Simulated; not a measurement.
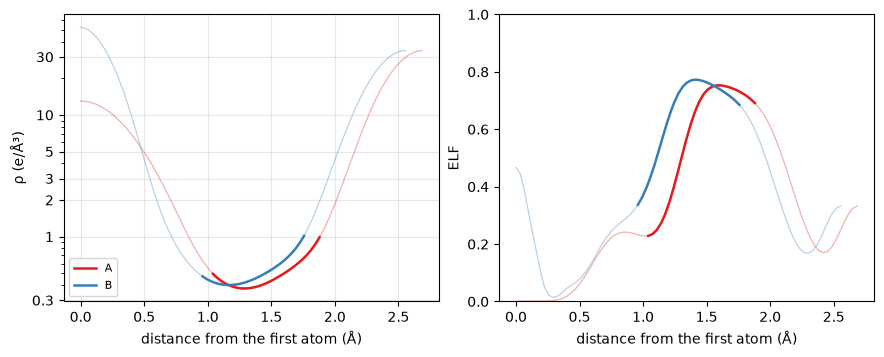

Figure 1: InGaAs$_{2}$. Valence electron density and electron localisation function along straight lines between neighbouring atoms. Thin, pale parts lie inside the atomic spheres.

Space group P-4m2; a structure from a database of computed crystals, not necessarily the ambient phase; computed pressure about −4 GPa in this cell.

Method: Kohn-Sham DFT of a periodic cell, PBEsol, built-in PAW.

The density is the valence pseudo-density of a PAW calculation; it isn't the true density close to the nuclei.

The calculation's input:

```
crystal:
  lattice:
    - [4.2805996983, 0.0, 0.0]
    - [0.0, 4.2805996983, 0.0]
    - [0.0, 0.0, 6.0406063132]
  atoms:
    - { symbol: In, position: [0.0, 0.0, 0.5] }
    - { symbol: As, position: [0.0, 0.5, 0.231525] }
    - { symbol: As, position: [0.5, 0.0, 0.768475] }
    - { symbol: Ga, position: [0.5, 0.5, 0.0] }
hamiltonian:
  xc: pbesol
  pseudopotentials: { kind: paw }
kpoints:
  mp_grid: { grid: [6, 6, 5] }
scf:
  occupations: { method: fermi_dirac, width: 0.05 }
output:
  forces: true
  stress: true
  eigenvalues: true
  write_density: true
  write_potential: true
  elf: true
  volumetric_format: npy
```

Launched as:

```sh
dft run input.yaml --threads 2 --pin off --max-ram 5632MiB --backend cpu --events-out ev --progress --plain --runs-dir out
```

Below, planes, directions and counts refer to the conventional cell (a = 4.28 Å, b = 4.28 Å, c = 6.04 Å, α = 90.00°, β = 90.00°, γ = 90.00°).

Q: Which curve belongs to which contact (Ga–As and In–As)? The first atom named is at distance zero.

A: Curve A: In–As (2.69 Å): the density is about 0.38 e/Å³ at the midpoint; the ELF peaks at about 0.75 between the atoms. Curve B: Ga–As (2.56 Å): ρ at the midpoint is about 0.42 e/Å³; the ELF peaks at about 0.75 between the atoms.
